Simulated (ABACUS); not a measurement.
Electronic-structure run of GaP

- system: GaP (P6₃mc, 4 atoms in the cell)
- method: Kohn-Sham DFT of a periodic cell, PBE, SPMS ONCV 1.0 PBE, no spin polarisation (ABACUS 3.10.1)

The structure derives from a Materials Project entry. It belongs to a series of runs on one base structure; here: bands on the converged density.

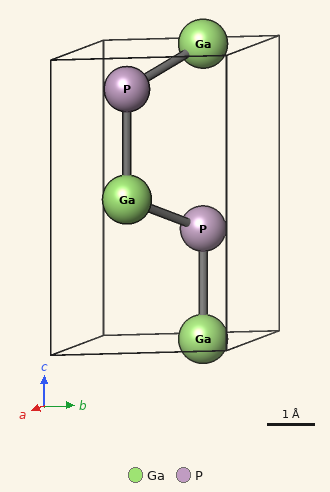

Fig. 1: The structure (ball-and-stick view of the cell of the calculation, seen slightly off an axis). Near neighbours in the crystal (not all of them lie inside the picture): Ga has 4 P at 2.36 to 2.37 Å; P has 4 Ga at 2.36 to 2.37 Å.

The input
```
INPUT_PARAMETERS
suffix              GaP
calculation         nscf
basis_type          pw
pseudo_dir          ./
symmetry            -1
dft_functional      pbe
ecutwfc             81.0
pseudo_rcut         10
nspin               1
nbands              28
ks_solver           dav
smearing_method     fd
smearing_sigma      0.00367493
scf_thr             1e-08
scf_nmax            100
mixing_type         broyden
mixing_beta         0.7
init_chg            file
pw_diag_thr         1e-07
out_band            1
kpar                4
```

File STRU
```
ATOMIC_SPECIES
Ga 69.7230 31_Ga_13_1.9_2.4_pbe_n_v1.0.upf
P 30.9738 15_P_5_1.8_1.9_pbe_n_v1.0.upf

LATTICE_CONSTANT
1.8897261246

LATTICE_VECTORS
3.8417188846 0.0000000000 0.0000000000
-1.9208594423 3.3270261483 0.0000000000
0.0000000000 0.0000000000 6.3329327300

ATOMIC_POSITIONS
Direct

Ga
0.0
2
0.3333333333 0.6666666667 0.0000544900 1 1 1
0.6666666667 0.3333333333 0.5000544900 1 1 1

P
0.0
2
0.3333333333 0.6666666667 0.3739455100 1 1 1
0.6666666667 0.3333333333 0.8739455100 1 1 1
```

File KPT
```
K_POINTS
12
Line
0.00000000 0.00000000 0.00000000 10 // G
0.50000000 0.00000000 0.00000000 10 // M
0.33333333 0.33333333 0.00000000 10 // K
0.00000000 0.00000000 0.00000000 10 // G
0.00000000 0.00000000 0.50000000 10 // A
0.50000000 0.00000000 0.50000000 10 // L
0.33333333 0.33333333 0.50000000 10 // H
0.00000000 0.00000000 0.50000000 1 // A
0.50000000 0.00000000 0.50000000 10 // L
0.50000000 0.00000000 0.00000000 1 // M
0.33333333 0.33333333 0.00000000 10 // K
0.33333333 0.33333333 0.50000000 1 // H
```

Run as:
```bash
OMP_NUM_THREADS=1 mpirun -np 4 abacus > log
```

Log
```
ABACUS v3.10.1

               Atomic-orbital Based Ab-initio Computation at UStc

 ------------------------------------------------------------------------------------

 READING GENERAL INFORMATION
                           global_out_dir = OUT.GaP/
                           global_in_card = INPUT
                               pseudo_dir = ./
                              orbital_dir =
                                    DSIZE = 4
                                    GSIZE = 1

 READING UNITCELL INFORMATION
                                    ntype = 2
                  lattice constant (Bohr) = 1.88973
              lattice constant (Angstrom) = 1

 READING ATOM TYPE 1
                               atom label = Ga
                      L=0, number of zeta = 1
                      L=1, number of zeta = 1
                      L=2, number of zeta = 1
             number of atom for this type = 2

 READING ATOM TYPE 2
                               atom label = P
                      L=0, number of zeta = 1
                      L=1, number of zeta = 1
                      L=2, number of zeta = 1
             number of atom for this type = 2

                        TOTAL ATOM NUMBER = 4
DIRECT COORDINATES
    atom                   x                   y                   z     mag                  vx                  vy                  vz
taud_Ga1            0.3333333333        0.6666666667        0.0000544900  0.0000        0.0000000000        0.0000000000        0.0000000000
taud_Ga2            0.6666666667        0.3333333333        0.5000544900  0.0000        0.0000000000        0.0000000000        0.0000000000
taud_P1            0.3333333333        0.6666666667        0.3739455100  0.0000        0.0000000000        0.0000000000        0.0000000000
taud_P2            0.6666666667        0.3333333333        0.8739455100  0.0000        0.0000000000        0.0000000000        0.0000000000

                          Volume (Bohr^3) = 546.24
                             Volume (A^3) = 80.9443

 Lattice vectors: (Cartesian coordinate: in unit of a_0)
             +3.84172                  +0                  +0
             -1.92086            +3.32703                  +0
                   +0                  +0            +6.33293
 Reciprocal vectors: (Cartesian coordinate: in unit of 2 pi/a_0)
              +0.2603           +0.150284                  -0
                   -0           +0.300569                  -0
                   +0                  -0           +0.157905
 The esolver type has been set to : ksdft_pw

                PAO radial cut off (Bohr) = 10

 Read in pseudopotential file is 31_Ga_13_1.9_2.4_pbe_n_v1.0.upf
                     pseudopotential type = NC
          exchange-correlation functional = PBE
                 nonlocal core correction = 1
                        valence electrons = 13
                                     lmax = 2
                           number of zeta = 3
                     number of projectors = 6
                           L of projector = 0
                           L of projector = 0
                           L of projector = 1
                           L of projector = 1
                           L of projector = 2
                           L of projector = 2
                PAO radial cut off (Bohr) = 10

 Read in pseudopotential file is 15_P_5_1.8_1.9_pbe_n_v1.0.upf
                     pseudopotential type = NC
          exchange-correlation functional = PBE
                 nonlocal core correction = 1
                        valence electrons = 5
                                     lmax = 2
                           number of zeta = 2
                     number of projectors = 6
                           L of projector = 0
                           L of projector = 0
                           L of projector = 1
                           L of projector = 1
                           L of projector = 2
                           L of projector = 2
     initial pseudo atomic orbital number = 26

 SETUP THE ELECTRONS NUMBER
            electron number of element Ga = 13
      total electron number of element Ga = 26
             electron number of element P = 5
       total electron number of element P = 10
            AUTOSET number of electrons:  = 36
                           occupied bands = 18
                                   NBANDS = 28
                                   NLOCAL = 36

%%%%%%%%%%%%%%%%%%%%%%%%%%%%%%%%%%%%%%%%%%%%%%%%%%%%%%%%%%%%%%%%%%%%%%%%%%%%%%%%%%%%%%%%%%%%%%%%%%%%%%%%%%
 Warning: the number of valence electrons in pseudopotential > 3 for Ga: [Ar] 3d10 4s2 4p1
 Pseudopotentials with additional electrons can yield (more) accurate outcomes, but may be less efficient.
 If you're confident that your chosen pseudopotential is appropriate, you can safely ignore this warning.
%%%%%%%%%%%%%%%%%%%%%%%%%%%%%%%%%%%%%%%%%%%%%%%%%%%%%%%%%%%%%%%%%%%%%%%%%%%%%%%%%%%%%%%%%%%%%%%%%%%%%%%%%%

 SETUP THE PLANE WAVE BASIS
 energy cutoff for charge/potential (unit:Ry) = 324
            fft grid for charge/potential = [ 45, 45, 72 ]
                        fft grid division = [ 1, 1, 1 ]
        big fft grid for charge/potential = [ 45, 45, 72 ]
                                     nbxx = 145800
                                     nrxx = 145800

 SETUP PLANE WAVES FOR CHARGE/POTENTIAL
                    number of plane waves = 53733
                         number of sticks = 1165

 PARALLEL PW FOR CHARGE/POTENTIAL
     PROC   COLUMNS(POT)             PW
        1           1165          53733
 --------------- sum -------------------
        1           1165          53733
                            number of |g| = 2454
                                  max |g| = 29.3065
                                  min |g| = 0

----------- Double Check Mixing Parameters Begin ------------
mixing_type: broyden
mixing_beta: 0.7
mixing_gg0: 1
mixing_gg0_min: 0.1
mixing_ndim: 8
----------- Double Check Mixing Parameters End ------------

 SETUP K-POINTS
                                    nspin = 1
                                   nkstot = 93
K-POINTS DIRECT COORDINATES
 KPOINTS    DIRECT_X    DIRECT_Y    DIRECT_Z  WEIGHT
       1  0.00000000  0.00000000  0.00000000  1.0000
       2  0.05000000  0.00000000  0.00000000  1.0000
       3  0.10000000  0.00000000  0.00000000  1.0000
       4  0.15000000  0.00000000  0.00000000  1.0000
       5  0.20000000  0.00000000  0.00000000  1.0000
       6  0.25000000  0.00000000  0.00000000  1.0000
       7  0.30000000  0.00000000  0.00000000  1.0000
       8  0.35000000  0.00000000  0.00000000  1.0000
       9  0.40000000  0.00000000  0.00000000  1.0000
      10  0.45000000  0.00000000  0.00000000  1.0000
      11  0.50000000  0.00000000  0.00000000  1.0000
      12  0.48333333  0.03333333  0.00000000  1.0000
      13  0.46666667  0.06666667  0.00000000  1.0000
      14  0.45000000  0.10000000  0.00000000  1.0000
      15  0.43333333  0.13333333  0.00000000  1.0000
      16  0.41666666  0.16666666  0.00000000  1.0000
      17  0.40000000  0.20000000  0.00000000  1.0000
      18  0.38333333  0.23333333  0.00000000  1.0000
      19  0.36666666  0.26666666  0.00000000  1.0000
      20  0.35000000  0.30000000  0.00000000  1.0000
      21  0.33333333  0.33333333  0.00000000  1.0000
      22  0.30000000  0.30000000  0.00000000  1.0000
      23  0.26666666  0.26666666  0.00000000  1.0000
      24  0.23333333  0.23333333  0.00000000  1.0000
      25  0.20000000  0.20000000  0.00000000  1.0000
      26  0.16666666  0.16666666  0.00000000  1.0000
      27  0.13333333  0.13333333  0.00000000  1.0000
      28  0.10000000  0.10000000  0.00000000  1.0000
      29  0.06666667  0.06666667  0.00000000  1.0000
      30  0.03333333  0.03333333  0.00000000  1.0000
[... 63 further k points ...]

           k-point number in this process = 24
       minimum distributed K point number = 23

[... K-POINTS CARTESIAN COORDINATES: 24 rows ...]

[... K-POINTS DIRECT COORDINATES: 24 rows ...]

 SETUP PLANE WAVES FOR WAVE FUNCTIONS
     energy cutoff for wavefunc (unit:Ry) = 81
              fft grid for wave functions = [ 45, 45, 72 ]
                    number of plane waves = 8113
                         number of sticks = 337

 PARALLEL PW FOR WAVE FUNCTIONS
     PROC   COLUMNS(POT)             PW
        1            337           8113
 --------------- sum -------------------
        1            337           8113

 SETUP NONLOCAL PSEUDOPOTENTIALS IN PLANE WAVE BASIS
 Ga non-local projectors:
 projector 1 L=0
 projector 2 L=0
 projector 3 L=1
 projector 4 L=1
 projector 5 L=2
 projector 6 L=2
 P non-local projectors:
 projector 1 L=0
 projector 2 L=0
 projector 3 L=1
 projector 4 L=1
 projector 5 L=2
 projector 6 L=2
      TOTAL NUMBER OF NONLOCAL PROJECTORS = 72

 Init Non-Local PseudoPotential table :
 Init Non-Local-Pseudopotential done.

                                     npwx = 6743

 Make real space PAO into reciprocal space.
       max mesh points in Pseudopotential = 1001
     dq(describe PAO in reciprocal space) = 0.01
                                    max q = 1084

 number of pseudo atomic orbitals for Ga is 3
WARNING: norm of atomic wavefunction # 2 of atomic type Ga is 0.999997, renormalized
WARNING: norm of atomic wavefunction # 3 of atomic type Ga is 0.998668, renormalized

 number of pseudo atomic orbitals for P is 2
WARNING: norm of atomic wavefunction # 2 of atomic type P is 0.999977, renormalized

 -------------------------------------------
 NONSELF-CONSISTENT
 -------------------------------------------
                                 init_chg = file
 try to read charge from file
 Read in the charge density: OUT.GaP//GaP-CHARGE-DENSITY.restart

 PW ALGORITHM --------------- ION=   1  ELEC=   1--------------------------------

 k(1/93) Iter steps (avg)=13 threshold=1e-07
 k(2/93) Iter steps (avg)=23 threshold=1e-07
 k(3/93) Iter steps (avg)=18 threshold=1e-07
 k(4/93) Iter steps (avg)=12 threshold=1e-07
 k(5/93) Iter steps (avg)=13 threshold=1e-07
 k(6/93) Iter steps (avg)=14 threshold=1e-07
 k(7/93) Iter steps (avg)=16 threshold=1e-07
 k(8/93) Iter steps (avg)=23 threshold=1e-07
 k(9/93) Iter steps (avg)=27 threshold=1e-07
 k(10/93) Iter steps (avg)=35 threshold=1e-07
 k(11/93) Iter steps (avg)=20 threshold=1e-07
 k(12/93) Iter steps (avg)=22 threshold=1e-07
 k(13/93) Iter steps (avg)=21 threshold=1e-07
 k(14/93) Iter steps (avg)=19 threshold=1e-07
 k(15/93) Iter steps (avg)=18 threshold=1e-07
 k(16/93) Iter steps (avg)=18 threshold=1e-07
 k(17/93) Iter steps (avg)=17 threshold=1e-07
 k(18/93) Iter steps (avg)=16 threshold=1e-07
 k(19/93) Iter steps (avg)=18 threshold=1e-07
 k(20/93) Iter steps (avg)=19 threshold=1e-07
 k(21/93) Iter steps (avg)=21 threshold=1e-07
 k(22/93) Iter steps (avg)=17 threshold=1e-07
 k(23/93) Iter steps (avg)=18 threshold=1e-07
 k(24/93) Iter steps (avg)=20 threshold=1e-07
[... levels at 24 k points of this process ...]

 Density error is 0.00000000000
                          Error Threshold = 1.00000000000e-07
----------------------------------------------------------
     Energy           Rydberg                 eV
----------------------------------------------------------
 E_KohnSham     -323.0006230124      -4394.6489305185
 E_KS(sigma->0) -323.0006230041      -4394.6489304050
 E_Harris       -323.0006230124      -4394.6489305185
 E_band         -6.7281877073        -91.5416900330
 E_one_elec     -140.7706399190      -1915.2828140046
 E_Hartree      97.5506695404        1327.2449494645
 E_xc           -86.9983860733       -1183.6737674002
 E_Ewald        -192.7822665439      -2622.9372983512
 E_entropy(-TS) -0.0000000167        -0.0000002271
 E_descf        0.0000000000         0.0000000000
 E_exx          0.0000000000         0.0000000000
 E_Fermi        0.6300322653         8.5720287319
----------------------------------------------------------

 charge density convergence is achieved
 final etot is -4394.6489305 eV
 EFERMI = 8.5720287319 eV

 STATE ENERGY(eV) AND OCCUPATIONS    NSPIN == 1
 1/24 kpoint (Cartesian) = 0.0000 0.0000 0.0000 (6743 pws)
       1       -6.89703      0.0215054
       2       -6.81616      0.0215054
       3       -6.81204      0.0215054
       4       -6.81204      0.0215054
       5       -6.79780      0.0215054
       6       -6.79780      0.0215054
       7       -6.72845      0.0215054
       8       -6.72845      0.0215054
       9       -6.70828      0.0215054
      10       -6.70828      0.0215054
      11       -4.73238      0.0215054
      12       -2.68248      0.0215054
      13        1.12270      0.0215054
      14        6.63225      0.0215054
      15        6.63225      0.0215054
      16        7.69193      0.0215054
      17        7.87446      0.0215054
      18        7.87446      0.0215054
      19        9.23565    3.70170e-08
      20        9.70553    3.06966e-12
      21        11.5252    4.80236e-28
      22        11.5252    4.80236e-28
      23        11.9011    2.60821e-31
      24        13.3870    3.23773e-44
      25        13.3870    3.23772e-44
      26        15.7732    6.07823e-65
      27        15.7732    6.07822e-65
      28        16.2732    2.76182e-69

 2/24 kpoint (Cartesian) = 0.013015 0.0075142 0.0000 (6724 pws)
       1       -6.89777      0.0215054
       2       -6.81603      0.0215054
       3       -6.81386      0.0215054
       4       -6.81122      0.0215054
       5       -6.79686      0.0215054
       6       -6.79677      0.0215054
       7       -6.72884      0.0215054
       8       -6.72842      0.0215054
       9       -6.70889      0.0215054
      10       -6.70804      0.0215054
      11       -4.70311      0.0215054
      12       -2.65862      0.0215054
      13        1.13961      0.0215054
      14        6.36903      0.0215054
      15        6.57488      0.0215054
      16        7.57383      0.0215054
      17        7.66914      0.0215054
      18        7.83921      0.0215054
      19        9.47138    3.31790e-10
      20        9.91058    5.08228e-14
      21        11.4795    1.19731e-27
      22        11.5923    1.25473e-28
      23        11.9830    5.07150e-32
      24        13.3659    4.93728e-44
      25        13.4909    4.05614e-45
      26        15.5171    1.01883e-62
      27        15.7140    1.98707e-64
      28        16.4874    3.80908e-71

 3/24 kpoint (Cartesian) = 0.026030 0.015028 0.0000 (6720 pws)
       1       -6.89998      0.0215054
       2       -6.82201      0.0215054
       3       -6.81267      0.0215054
       4       -6.80889      0.0215054
       5       -6.79408      0.0215054
       6       -6.79381      0.0215054
       7       -6.72997      0.0215054
       8       -6.72823      0.0215054
       9       -6.71066      0.0215054
      10       -6.70735      0.0215054
      11       -4.61594      0.0215054
      12       -2.58799      0.0215054
      13        1.18764      0.0215054
      14        5.78071      0.0215054
      15        6.41998      0.0215054
      16        6.95238      0.0215054
      17        7.56062      0.0215054
      18        7.73695      0.0215054
      19        9.91056    5.08381e-14
      20        10.2798    3.15637e-17
      21        11.4493    2.19280e-27
      22        11.7780    3.06009e-30
      23        12.1841    9.09737e-34
      24        13.3738    4.21867e-44
      25        13.7878    1.06952e-47
      26        15.0059    2.80781e-58
      27        15.5912    2.31798e-63
      28        16.4809    4.33444e-71

 4/24 kpoint (Cartesian) = 0.039045 0.022543 0.0000 (6726 pws)
       1       -6.90353      0.0215054
       2       -6.83249      0.0215054
       3       -6.80948      0.0215054
       4       -6.80546      0.0215054
       5       -6.78960      0.0215054
       6       -6.78926      0.0215054
       7       -6.73174      0.0215054
       8       -6.72766      0.0215054
       9       -6.71334      0.0215054
      10       -6.70629      0.0215054
      11       -4.47285      0.0215054
      12       -2.47371      0.0215054
      13        1.25752      0.0215054
      14        5.10424      0.0215054
      15        6.20542      0.0215054
      16        6.22001      0.0215054
      17        7.38583      0.0215054
      18        7.58140      0.0215054
      19        10.1125    8.96050e-16
      20        10.6138    3.95939e-20
      21        11.6912    1.73635e-29
      22        12.0344    1.81591e-32
      23        12.3170    6.37075e-35
      24        13.6267    2.68255e-46
      25        14.2432    1.18456e-51
      26        14.4963    7.49217e-54
      27        15.5115    1.14128e-62
      28        16.0825    1.25174e-67

 5/24 kpoint (Cartesian) = 0.052060 0.030057 0.0000 (6718 pws)
       1       -6.90814      0.0215054
       2       -6.84520      0.0215054
       3       -6.80565      0.0215054
       4       -6.80151      0.0215054
       5       -6.78376      0.0215054
       6       -6.78365      0.0215054
       7       -6.73395      0.0215054
       8       -6.72642      0.0215054
       9       -6.71658      0.0215054
      10       -6.70492      0.0215054
      11       -4.27707      0.0215054
      12       -2.32207      0.0215054
      13        1.32972      0.0215054
      14        4.45617      0.0215054
      15        5.46535      0.0215054
      16        5.96832      0.0215054
      17        7.13923      0.0215054
      18        7.39555      0.0215054
      19        10.0391    3.89017e-15
      20        10.8288    5.38095e-22
      21        12.1801    9.83614e-34
      22        12.2875    1.14999e-34
      23        12.2893    1.10803e-34
      24        14.0385    7.09616e-50
      25        14.3466    1.49792e-52
      26        14.8180    1.20432e-56
      27        15.5759    3.14714e-63
      28        15.7654    7.11085e-65

 6/24 kpoint (Cartesian) = 0.065075 0.037571 0.0000 (6726 pws)
       1       -6.91334      0.0215054
       2       -6.85873      0.0215054
       3       -6.80165      0.0215054
       4       -6.79767      0.0215054
       5       -6.77761      0.0215054
       6       -6.77720      0.0215054
       7       -6.73641      0.0215054
       8       -6.72434      0.0215054
       9       -6.71995      0.0215054
      10       -6.70332      0.0215054
      11       -4.03354      0.0215054
      12       -2.14459      0.0215054
      13        1.36880      0.0215054
      14        3.91588      0.0215054
      15        4.72572      0.0215054
      16        5.73642      0.0215054
      17        6.82998      0.0215054
      18        7.20354      0.0215054
      19        9.88288    8.84422e-14
      20        10.9281    7.37513e-23
      21        12.1730    1.13429e-33
      22        12.4664    3.21101e-36
      23        12.5770    3.51574e-37
      24        14.1740    4.72680e-51
      25        15.0811    6.24476e-59
      26        15.4737    2.42897e-62
      27        15.5269    8.37403e-63
      28        15.8611    1.04883e-65

[... levels at 18 further k points ...]

 --------------------------------------------
 !FINAL_ETOT_IS -4394.648930518530 eV
 --------------------------------------------

 Output bands in file: OUT.GaP/BANDS_1.dat
```

Summary

```csv
quantity,value
outcome,converged
space group (tolerance 0.01 Å),P6₃mc (186)
electrons treated,36
Fermi energy of the self-consistent step,8.564 eV
gap on the band path,1.36 eV
hardware,"4 threads of AMD EPYC (Zen 3), 16 GiB of memory available, shared host"
wall time,23 s (CPU time 87 s)
peak memory,0.76 GiB
```
